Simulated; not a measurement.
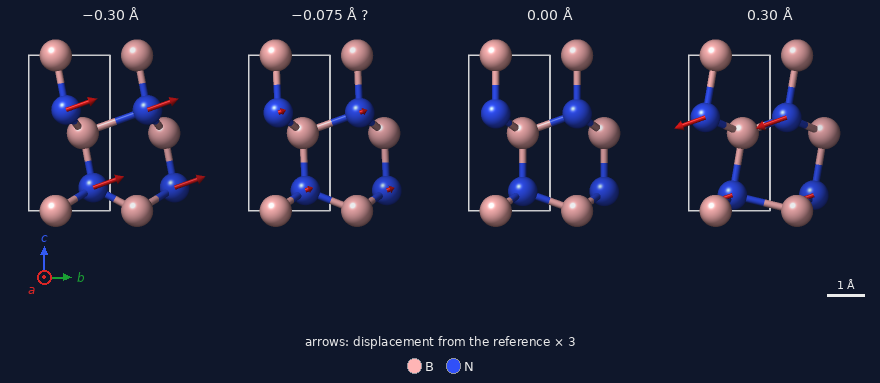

Crystalline BN (P6_3mc): the whole N sublattice is shifted rigidly, towards the nearest copy of atom 2 (B) at 1.567 Å, all else fixed. A ball-and-stick model of the cell of the calculation, repeated 2 × 2 × 1 with one cell outlined, seen along the a axis. Red arrows: displacements from the reference.

The calculation used DFT PBE, scalar-relativistic, plane waves, PAW. (plane-wave cutoff 420 eV; k-point mesh 12 × 12 × 6; occupations gaussian; smearing width 0.05 eV; no spin polarisation). Energies (free energies at the smearing named) are counted from the relaxed crystal.

```
displacement (Å)  ΔE (eV/cell)
         −0.3000          1.73
         −0.2250          1.04
         −0.1500          0.49
         −0.0750             ?
          0.0000          0.00
          0.0750          0.14
          0.1500          0.59
          0.2250          1.37
          0.2625          1.90
          0.3000          2.52
```

**Estimate the missing energy from the other rows, and compare with the calculation.**

A straight line between the two neighbours gives 0.24 eV/cell. A cubic through the four nearest rows (−0.2250, −0.1500, 0.0000, 0.0750) gives, with Lagrange weights, (−0.1667)(1.04) + (0.6667)(0.49) + (0.6667)(0.00) + (−0.1667)(0.14) = 0.13 eV/cell. The calculation gives 0.13 eV/cell, so the cubic is right to the digits shown and the straight line 0.11 eV/cell too high, as the curve bends upwards here.

The whole profile:

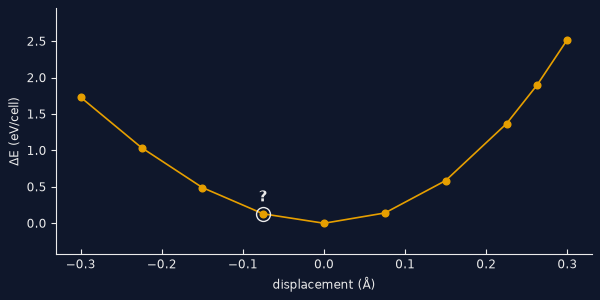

Time and hardware: 10 of the runs behind this (PBE single point; inputs of 4 atoms) needed 1.5 to 10 s of wall time each (median 7.2 s), on 1 to 2 threads of Arm Neoverse V1 or Intel Xeon Platinum 8259CL (Skylake/Cascade Lake). Launch command of the longest: `dft run input.yaml --threads 1 --pin off --max-ram 2560MiB --backend cpu --events-out ev --progress --plain --runs-dir out`. The hosts were shared with other jobs. The program was a development build.
